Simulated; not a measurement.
```
CELL_PARAMETERS angstrom
0.00000 0.00000 9.61797
0.00000 -8.85338 4.80898
8.85338 0.00000 4.80898
ATOMIC_POSITIONS crystal
C 0.50000 0.25000 0.25000
C 0.00000 0.25000 0.25000
C 0.25000 0.75000 0.25000
C 0.75000 0.75000 0.25000
C 0.25000 0.25000 0.75000
C 0.75000 0.25000 0.75000
C 0.50000 0.75000 0.75000
C 0.00000 0.75000 0.75000
C 0.25000 0.50000 0.00000
C 0.75000 0.50000 0.00000
C 0.00000 0.00000 0.00000
C 0.50000 0.00000 0.00000
C 0.00000 0.50000 0.50000
C 0.50000 0.50000 0.50000
C 0.25000 0.00000 0.50000
C 0.75000 0.00000 0.50000
O 0.59337 0.15663 0.15663
O 0.09337 0.15663 0.15663
O 0.34337 0.65663 0.15663
O 0.84337 0.65663 0.15663
O 0.34337 0.15663 0.65663
O 0.84337 0.15663 0.65663
O 0.59337 0.65663 0.65663
O 0.09337 0.65663 0.65663
O 0.40663 0.34337 0.34337
O 0.90663 0.34337 0.34337
O 0.15663 0.84337 0.34337
O 0.65663 0.84337 0.34337
O 0.15663 0.34337 0.84337
O 0.65663 0.34337 0.84337
O 0.40663 0.84337 0.84337
O 0.90663 0.84337 0.84337
O 0.25000 0.40663 0.09337
O 0.75000 0.40663 0.09337
O 0.00000 0.90663 0.09337
O 0.50000 0.90663 0.09337
O 0.00000 0.40663 0.59337
O 0.50000 0.40663 0.59337
O 0.25000 0.90663 0.59337
O 0.75000 0.90663 0.59337
O 0.25000 0.09337 0.40663
O 0.75000 0.09337 0.40663
O 0.00000 0.59337 0.40663
O 0.50000 0.59337 0.40663
O 0.00000 0.09337 0.90663
O 0.50000 0.09337 0.90663
O 0.25000 0.59337 0.90663
O 0.75000 0.59337 0.90663
```

Space group P4₂/mnm; a cell that goes back to a database of computed crystals (as listed there, or changed since), not necessarily the ambient phase.

Theory: DFT PBE+D3(BJ), scalar-relativistic, plane waves, PAW.

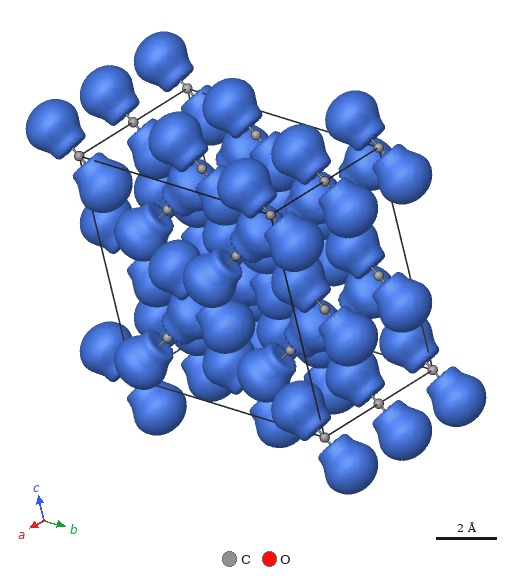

CO$_{2}$. Isosurface of the ELF at 0.7 (blue), seen slightly off an axis. Only the valence region is drawn (cores and ρ < 0.01 e/Å³ removed). Sticks mark near contacts.

Core electrons are frozen (PAW), and the valence fields are smoothed inside the atomic spheres.

**What do the ELF domains correspond to?**

The surface consists of 32 regions on O in which the atom's valence shell and bonds are merged, counted in one cell of 48 atoms. Any copies at cell faces, edges or corners count once. Along the contacts the grid gives the following. C–O (1.17 Å): the ELF peaks at about 0.80 between the atoms (inside overlapping PAW spheres, so only a guide) (a multiple bond).

Run time: a run of the PBE+D3(BJ) single point behind this (48 atoms in its input) took 13 s on 4 threads of Arm Neoverse V1, with a peak memory of 2.4 GiB. The command was `dft run input.yaml --threads 4 --pin off --max-ram 6144MiB --backend cpu --events-out ev --progress --plain --runs-dir out`. The host was shared, so the time is rough. The program was a development build.
